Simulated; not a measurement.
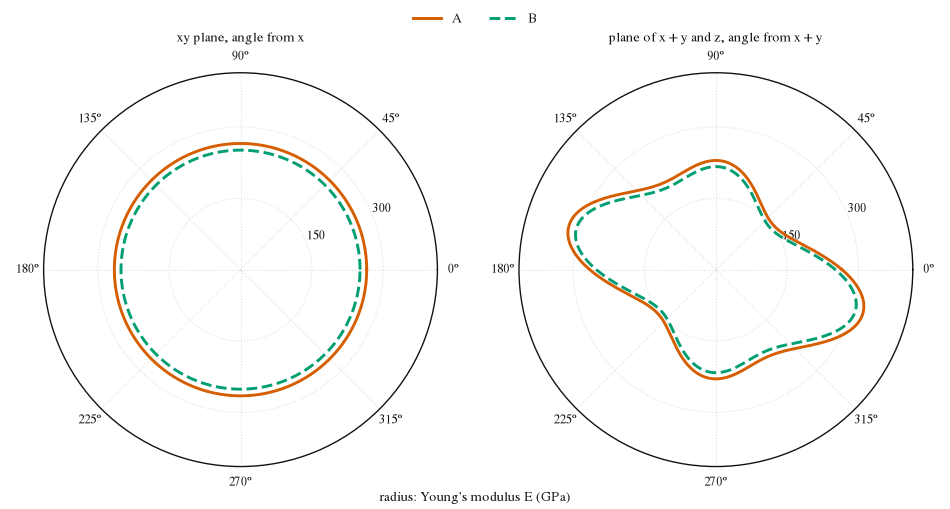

The figure compares two calculations of the directional Young's modulus. The first is for MgAl₂C₂, space group P-3m1 (No. 164).

The given structure:
```yaml
crystal:
  lattice:
    - [3.34703, 0.00000, 0.00000]
    - [-1.67351, 2.89861, 0.00000]
    - [0.00000, 0.00000, 5.70512]
  atoms:
    - { symbol: Mg, position: [0.00000, 0.00000, 0.00000] }
    - { symbol: Al, position: [0.33333, 0.66667, 0.34950] }
    - { symbol: Al, position: [0.66667, 0.33333, 0.65050] }
    - { symbol: C, position: [0.33333, 0.66667, 0.73108] }
    - { symbol: C, position: [0.66667, 0.33333, 0.26892] }
```

Method: elastic stress-strain coefficients at zero temperature from small strains of the given cell, Voigt order xx yy zz yz xz xy, Cartesian axes of the cell vectors; plane waves with PAW datasets, Γ-centred k mesh. Level: LDA, no spin polarisation.

| setting | value |
| --- | --- |
| wave cutoff | 420 eV |
| k mesh | 12×12×6 |
| occupations | fixed |
| ions | relaxed |
| strain amplitude | 0.002 |

In the second, the level changes from LDA to PBEsol, and the cell is that level's own (11.39 against 11.07 Å³/atom).

### Which of A and B is the second calculation, and what did the change do?

B. The bulk modulus falls from 146.1 to 138.0 GPa (−5.5 %), the shear modulus falls from 99.9 to 94.6 GPa (−5.3 %), the least Young's modulus over all directions falls from 141.0 to 132.7 GPa (−5.9 %) and the largest falls from 383.2 to 364.0 GPa (−5.0 %).

Wall time of the runs with 5 atoms in the input: LDA elastic-constant run, 2.5 min on one thread of Arm Neoverse V2; PBEsol elastic-constant run, 4 min on one thread of Arm Neoverse V1. Launch command: `dft run input.yaml --threads 1 --pin off --max-ram 3072MiB --backend cpu --events-out ev --progress --plain --runs-dir out`. This isn't a like-for-like benchmark. The hosts were shared, and the program was a development build.
